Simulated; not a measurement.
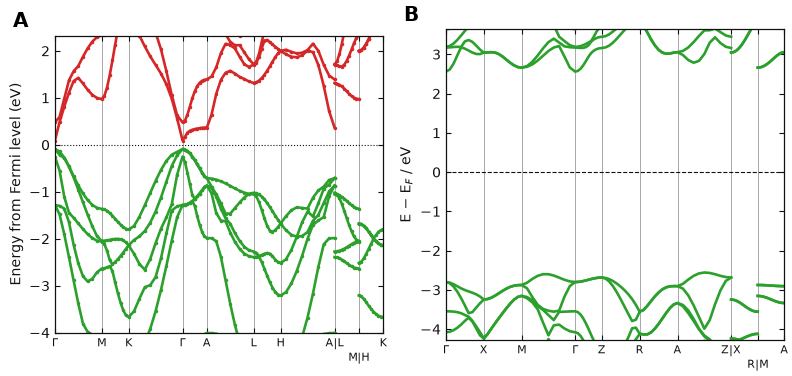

Two computed band structures (energies from the Fermi level, put mid-gap where there is a gap).

**Match each plot to its system.**
1. YOF, space group P4/nmm, 6 atoms in the cell; PBE, the program
2. SrCd2As2, space group P-3m1 (No. 164), 5 atoms in the cell; PBE, the program

A is 2 (SrCd2As2: gap 0.2 eV, path Γ–M–K–Γ–A–L–H–A|L–M|H–K); B is 1 (YOF: gap 5.1 eV, path Γ–X–M–Γ–Z–R–A–Z|X–R|M–A).

Of two timed runs behind this (PBE band structure), the shorter took 3.1 s of wall time and the longer 5.2 s, on 4 threads of Arm Neoverse V1 or Arm Neoverse V2. Shared hosts; development build.
